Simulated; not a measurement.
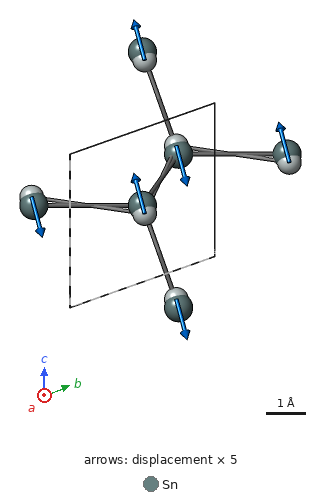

This is a relaxation of solid Sn (set up in P-1). The starting structure is drawn faded, the final one solid; blue arrows show the displacements, 5 times their true length.

Style: ball-and-stick. Shown: the cell of the calculation, reduced to other axes, along the a axis. Lengths and directions refer to the drawn axes.

Case: all atoms moved at random, sigma 0.25 Å for each component; relaxed back.

Level of theory: DFT r2SCAN, scalar-relativistic, plane waves, PAW. (plane-wave cutoff 500 eV; k-point mesh 10 × 10 × 10; occupations gaussian; smearing width 0.15 eV; no spin polarisation; atoms relaxed in a fixed cell; force threshold 0.01 eV/Å; at most 80 steps)

**Describe the change and its energy.**

The energy falls by 1.148 eV per cell of the calculation in 3 accepted moves (4 points after the start). The largest force component goes from 3.6 to 0.00016 eV/Å. 1 step only repeated the SCF at the same geometry. The largest moves, 0.24 Å, are those of Sn atoms. The cell doesn't change. Among the contacts that change: Sn–Sn 2.408 → 2.843 Å, Sn–Sn 3.184 → 2.843 Å, Sn–Sn 2.995 → 2.843 Å, Sn–Sn 2.891 → 2.843 Å. Bond angles that change, for instance: Sn–Sn–Sn 122.1° → 109.5°, Sn–Sn–Sn 97.4° → 109.5°, Sn–Sn–Sn 99.6° → 109.5°. The space group (tolerance 0.01 Å) goes from P-1 (No. 2) to Fd-3m (No. 227).

Run time: the r2SCAN relaxation behind this (2 atoms in its input) took 1.9 min of wall time on 2 threads of Intel Xeon Platinum 8488C (Sapphire Rapids), with a peak memory of 1.2 GiB. Launch command: `dft run input.yaml --threads 2 --pin off --max-ram 5120MiB --backend cpu --events-out ev --progress --plain --runs-dir out`. The host was shared, so the time is rough. The program was a development build.
